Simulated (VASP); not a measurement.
The cell of GeI$_{2}$ (P-3m1). Source of the atomic positions: an entry of the Crystallography Open Database, as set up for an electronic-structure calculation.

```xyz
3
Lattice="4.1300 0.0000 0.0000 -2.0650 3.5767 0.0000 0.0000 0.0000 6.7900" Properties=species:S:1:pos:R:3 pbc="T T T"
I     2.0650    1.1922    5.0925
I     0.0000    2.3845    1.6975
Ge    0.0000    0.0000    0.0000
```

Q: Take as void every point where the procrystal density (the sum of the densities of spherically averaged neutral Hartree-Fock atoms) is below 0.005 e/bohr³. From Rb on the atoms have core potentials, so only their outer electrons count. What do the voids look like?

A: The voids take about 12 % of the cell (12 Å³ of 100.3 Å³) and are bounded by about 38 Å² of surface per cell. Where they connect, they form a two-dimensional network in layers parallel to (001).

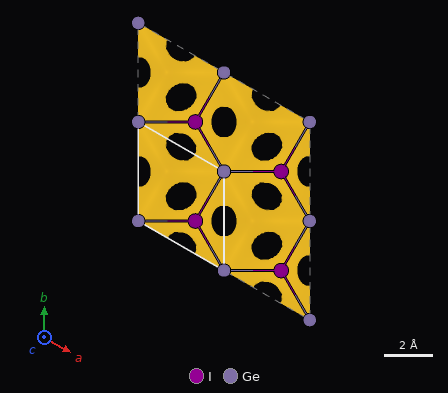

The voids drawn in 2×2×1 cells, view along the c axis. Pale faces close the region where the drawn box cuts it.

Timing: the PBE single point behind this (3 atoms in its input) took 48 s of wall time on one MPI rank of Intel Xeon Platinum 8559C (Emerald Rapids). Command: `mpirun -np 1 vasp_std > vasp.out`. The host was shared with other jobs, which can slow a run.
